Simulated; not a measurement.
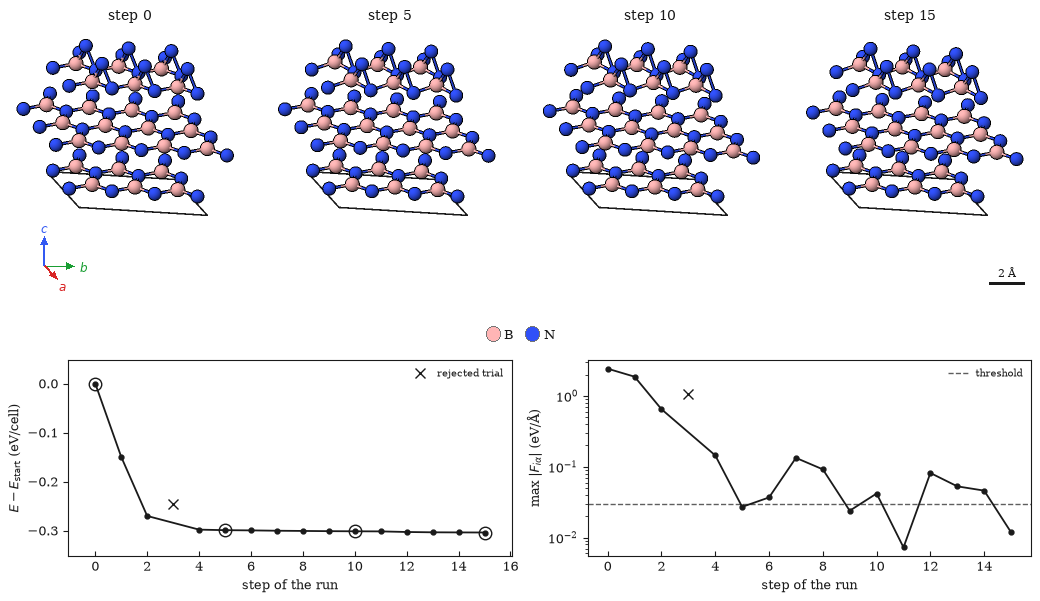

Frames of a constrained relaxation of a slab of composition B$_{3}$N$_{4}$ (cut from the Fmm2 phase), marked on the history of the run. The picture is a ball-and-stick view of the 2 × 3 repeat of the cell, outlined in the plane, without the vacuum, seen from a free direction.

Case: N put at a bridge B-N site. The slab is the (0 1 0) face of BN with N on it. 2 atoms are held fixed.

Theory: DFT PBE+D3(BJ), scalar-relativistic, plane waves, PAW. (plane-wave cutoff 420 eV; k-point mesh 12 × 12 × 1; occupations gaussian; smearing width 0.05 eV; collinear spin; dipole correction; atoms relaxed in a fixed cell; force threshold 0.03 eV/Å; at most 70 steps)

Question: What happens along the run?

Answer: The largest moves, 0.70 Å, are those of B and N atoms. Largest moves by element: B 0.70 Å, N 0.70 Å. The lattice vectors keep their values. Near-neighbour distances that change, for instance: B–N 1.558 → 1.485 Å, N–N 1.558 → 1.620 Å, B–N 1.447 → 1.471 Å. Bond angles that change, for instance: B–N–N 103.4° → 92.8°, N–B–N 103.4° → 113.8°, B–N–N 62.3° → 57.4°. The energy falls by 0.304 eV per cell of the calculation in 14 accepted moves (15 points after the start). Largest force component: 2.4 eV/Å at the start, 0.012 eV/Å at the end. The line search rejected the trial step at point 3 of the run, counted from 0. The forces were under the threshold at step 5 (counted from 0), but the run went on from there. The program noted that the starting moments weren't kept. The run may lie on a higher electronic state than the lowest, so the end point isn't shown to be the ground-state structure. From step 0 to 5: an N atom moves most (0.17 Å), energy −0.299 eV per cell of the calculation. From step 5 to 10: B and N atoms move most (0.35 Å), energy −2.3 meV per cell of the calculation. From step 10 to 15: B and N atoms move most (0.40 Å), energy −2.5 meV per cell of the calculation.

| step | E − E(0), meV/atom | largest force component, eV/Å | note |
| --- | --- | --- | --- |
| 0 | 0.00 | 2.4310 |  |
| 1 | -21.36 | 1.8742 |  |
| 2 | -38.57 | 0.6511 |  |
| 3 | -35.01 | 1.0776 | rejected |
| 4 | -42.56 | 0.1449 |  |
| 5 | -42.71 | 0.0272 |  |
| 6 | -42.78 | 0.0369 |  |
| 7 | -42.88 | 0.1338 |  |
| 8 | -42.94 | 0.0921 |  |
| 9 | -43.00 | 0.0240 |  |
| 10 | -43.04 | 0.0420 |  |
| 11 | -43.07 | 0.0073 |  |
| 12 | -43.24 | 0.0818 |  |
| 13 | -43.34 | 0.0530 |  |
| 14 | -43.37 | 0.0461 |  |
| 15 | -43.39 | 0.0119 |  |

Limits of the set-up: the periodic images lie only 2.5 Å apart, so the values are limited by the cell's size.

The PBE+D3(BJ) relaxation behind this (7 atoms in its input) took 17 min (wall time) on one thread of Arm Neoverse V2, with a peak memory of 0.51 GiB. Command: `dft run input.yaml --threads 1 --pin off --max-ram 2560MiB --backend cpu --events-out ev --progress --plain --runs-dir out`. The host was shared with other jobs. The program was a development build.
